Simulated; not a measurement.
The input:

```
crystal:
  lattice:
    - [4.5672897147, 0.0, 0.0]
    - [-2.2836448574, 3.9553889194, 0.0]
    - [0.0, 0.0, 7.4698376569]
  atoms:
    - { symbol: Cd, position: [0.6666666667, 0.3333333333, 0.484249348] }
    - { symbol: Cd, position: [0.0, 0.0, 0.0143969264] }
    - { symbol: Te, position: [0.0, 0.0, 0.6267626291] }
    - { symbol: Se, position: [0.6666666667, 0.3333333333, 0.1225920965] }
kpoints:
  mp_grid: { grid: [6, 6, 2] }
  band_path:
    path:
      - [0.0, 0.0, 0.0]
      - [0.5, 0.0, 0.0]
      - [0.3333333333, 0.3333333333, 0.0]
      - [0.0, 0.0, 0.5]
      - [0.5, 0.0, 0.5]
      - [0.3333333333, 0.3333333333, 0.5]
    npoints: 1
hamiltonian:
  xc: hse06
scf:
  occupations: { method: fermi_dirac, width: 0.02 }
  n_extra_bands: 5
output:
  forces: true
  stress: true
  eigenvalues: true
  write_density: true
  write_potential: true
  elf: true
  volumetric_format: npy
```

Launched with:
```bash
dft run input.yaml --threads 4 --pin off --max-ram 3686MiB --backend cpu --events-out ev --progress --plain --runs-dir out
```

What will the density of states look like?

There is a gap; over the k points computed it is 0.94 eV (direct among those points). The upper group of valence states starts about 4.5 eV under the valence-band top, with a gap beneath it; it holds about 12 electrons a cell. Within the window shown, the tallest peak of the filled states lies 1.4 eV under the valence-band top, at about 5.8 states per eV and cell.

Spin-orbit coupling is left out, which matters for Te. The k mesh is coarse, so the curve is spiky and fine features aren't converged.

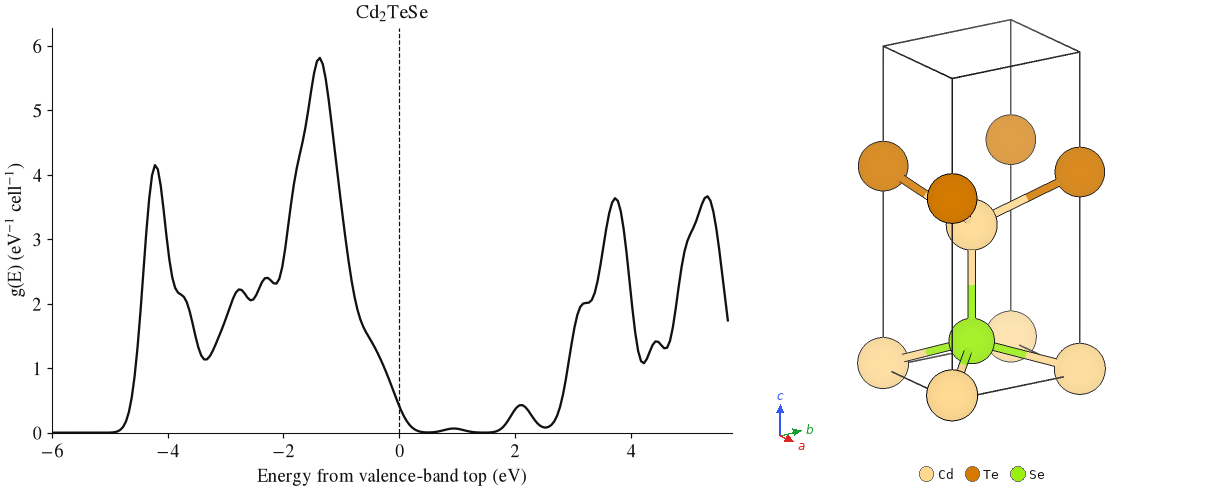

Density of states, beside the structure. Energies are counted from the top of the valence band. The curve is built from the levels of the k mesh with Gaussians 0.4 eV wide, which also blur the band edges.

The HSE06 single point behind this (4 atoms in its input) took 2.8 min (wall time) on 4 threads of Arm Neoverse N1. The host was shared, and the program was a development build.
